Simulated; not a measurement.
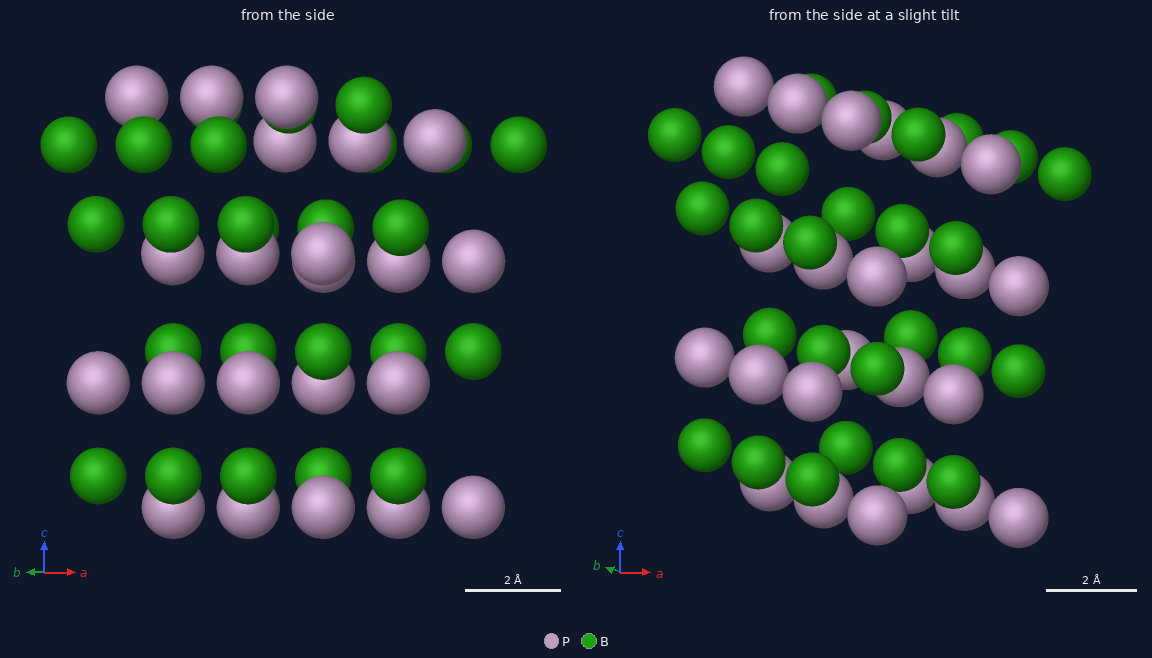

A spheres-only picture of a periodic slab, seen from the side and from the side at a slight tilt. The surface normal points up in side views; the vacuum is left out. 1×3 cells are drawn in the plane, with atoms at the edges repeated.

The cell holds 8 B, 8 P. The slab was cut from bulk BP (P6_3mc).

> Which species face the vacuum on either side?

The top face ends in B and P, the bottom face in P. The faces differ, so the slab can carry a dipole.

> Estimate the thickness.

About 9 Å from the lowest to the highest atom.

> How are the atomic planes stacked?

Eight planes: BP / BP / B / P / B / P / B / P.

> Along which plane was the crystal cut?

(0 0 1).

Computational set-up: unnamed code, DFT PBEsol, scalar-relativistic, plane waves, PAW, a plane-wave cutoff of 420 eV, a 5×9×1 k-point grid, Gaussian smearing of 0.05 eV, no spin polarisation.

> State the work functions.

5.01 eV at the top and 5.70 eV at the bottom.

The initial geometry was a structure based on an entry of the Materials Project, from which, or from its relaxed cell, a slab was cut. The cell was then strained or its atoms displaced on purpose. The atoms were relaxed in a fixed cell with the program, DFT PBEsol, scalar-relativistic, plane waves, PAW, but for eight held in place.

Some atoms or directions were held in place while the rest relaxed, and force components of up to 0.8 eV/Å remain.

Cost: the PBEsol relaxation behind this (16 atoms in its input) took 6.8 min on 2 threads of AMD EPYC 7R32 (Zen 2), with a peak memory of 0.96 GiB. The command was `dft run input.yaml --threads 2 --pin off --max-ram 5120MiB --backend cpu --events-out ev --progress --plain --runs-dir out`. The host was shared with other jobs. The program was a development build.
